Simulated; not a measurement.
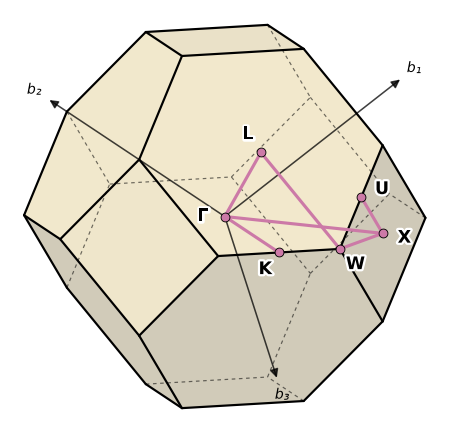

For CaSnF6, the input geometry of an electronic-structure calculation (not necessarily at equilibrium): the figure shows the first Brillouin zone with its special points and a band path. Symmetry computed with spglib at a tolerance of 0.002 Å; standard conventional cell.

Labels and path follow the convention of Hinuma et al. (2017), as computed by seekpath; the arrows show the directions of the reciprocal primitive vectors b₁, b₂, b₃.

Q: Which Bravais lattice has this zone?

A: A face-centred cubic lattice (cF; extended symbol cF2). The zone is a truncated octahedron in its combinatorial type: 14 faces (6 with 4 edges, 8 with 6 edges), 36 edges, 24 vertices.

Q: In which order does the conventional band path visit the special points?

A: Γ–X–U | K–Γ–L–W–X

The PBEsol single point behind this (16 atoms in its input) took 1.2 s of wall time on 4 threads (processor not recorded). The program was a development build.
